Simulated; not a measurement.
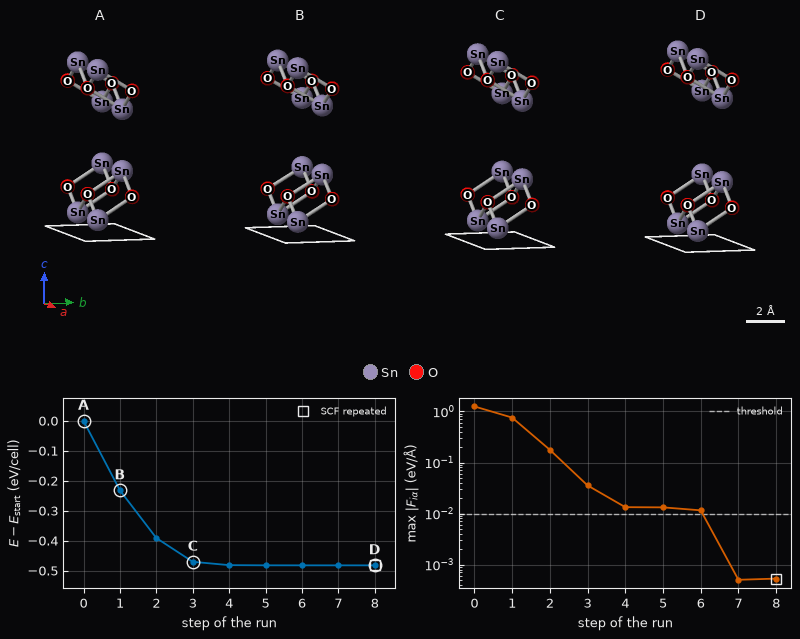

Frames of a constrained relaxation of a slab of composition SnO, marked on the history of the run. A ball-and-stick model of the 2 × 1 repeat of the cell, outlined in the plane, without the vacuum, seen slightly off an axis.

Case: bilayer, upper layer shifted by (0.5, 0.5).

These are results of an electronic-structure code, DFT PBE+D3(BJ), scalar-relativistic, plane waves, PAW, not measurements. (plane-wave cutoff 420 eV; k-point mesh 6 × 6 × 1; occupations gaussian; smearing width 0.02 eV; no spin polarisation; atoms relaxed in a fixed cell; force threshold 0.01 eV/Å; at most 50 steps)

Q: Describe the path.

A: The largest moves relative to the layer's centre, 0.59 Å, are those of Sn and O atoms. Largest moves by element: Sn 0.59 Å, O 0.59 Å. The cell doesn't change. The energy falls by 0.482 eV per cell of the calculation in 7 accepted moves (8 points after the start). The largest force component goes from 1.3 to 0.00053 eV/Å. 1 step only repeated the SCF at the same geometry. From step 0 to 1: Sn atoms move most (0.19 Å), energy −0.232 eV per cell of the calculation. From step 1 to 3: Sn atoms move most (0.34 Å), energy −0.238 eV per cell of the calculation. From step 3 to 8: Sn and O atoms move most (0.15 Å), energy −11.9 meV per cell of the calculation.

```json
{"step": "0", "E − E(0), meV/atom": "0.00", "largest force component, eV/Å": "1.2565", "note": ""}
{"step": "1", "E − E(0), meV/atom": "-29.00", "largest force component, eV/Å": "0.7591", "note": ""}
{"step": "2", "E − E(0), meV/atom": "-48.87", "largest force component, eV/Å": "0.1776", "note": ""}
{"step": "3", "E − E(0), meV/atom": "-58.78", "largest force component, eV/Å": "0.0356", "note": ""}
{"step": "4", "E − E(0), meV/atom": "-60.17", "largest force component, eV/Å": "0.0133", "note": ""}
{"step": "5", "E − E(0), meV/atom": "-60.25", "largest force component, eV/Å": "0.0132", "note": ""}
{"step": "6", "E − E(0), meV/atom": "-60.26", "largest force component, eV/Å": "0.0116", "note": ""}
{"step": "7", "E − E(0), meV/atom": "-60.26", "largest force component, eV/Å": "0.0005", "note": ""}
{"step": "8", "E − E(0), meV/atom": "-60.26", "largest force component, eV/Å": "0.0005", "note": "same geometry, SCF repeated"}
```

Timing: the PBE+D3(BJ) relaxation behind this (8 atoms in its input) took 86 s (wall time) on 2 threads of Intel Xeon 6975P-C (Granite Rapids), with a peak memory of 1.2 GiB. The command was `dft run input.yaml --threads 2 --pin off --max-ram 5120MiB --backend cpu --events-out ev --progress --plain --runs-dir out`. The host was shared, so the time is rough. The program was a development build.
